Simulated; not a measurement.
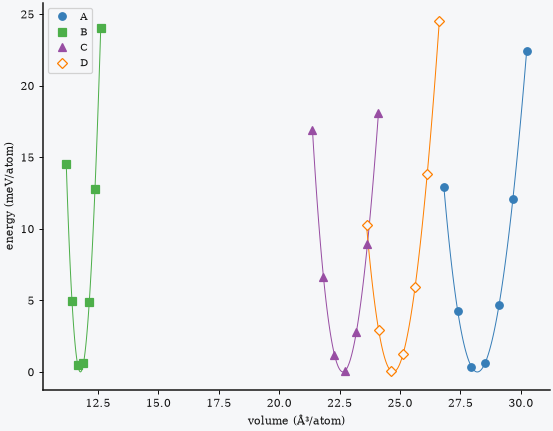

The plot gives the computed energy against volume, with one curve for each compound, for CdS, GaAs, InAs and ZnO (all in space group P6_3mc (No. 186)). The labels are replaced by letters.

How it was computed, with an electronic-structure code: all-electron LAPW DFT, no spin polarisation; energies at scaled volumes of the given cell, shape and fractions fixed, counted from the fit's minimum, third-order Birch-Murnaghan fit. Level: PBEsol.

```tsv
setting	value
occupations	Fermi–Dirac
smearing width	0.05 eV
potentials	all electron LAPW, scalar relativistic
```

Which letter stands for which compound?

Answer. A: InAs; B: ZnO; C: GaAs; D: CdS.

Caveats: the atomic fractions, and in a volume scan the shape, are frozen while scaling, which makes layered, chain and framework solids too stiff.

Run times: 4 timed runs behind this (PBEsol equation of state; inputs of 4 atoms) needed 2.5 to 6.4 min of wall time each, on 2 threads of various AMD EPYC and Intel Xeon processors. The hosts were shared, so the times are rough. The program was a development build.
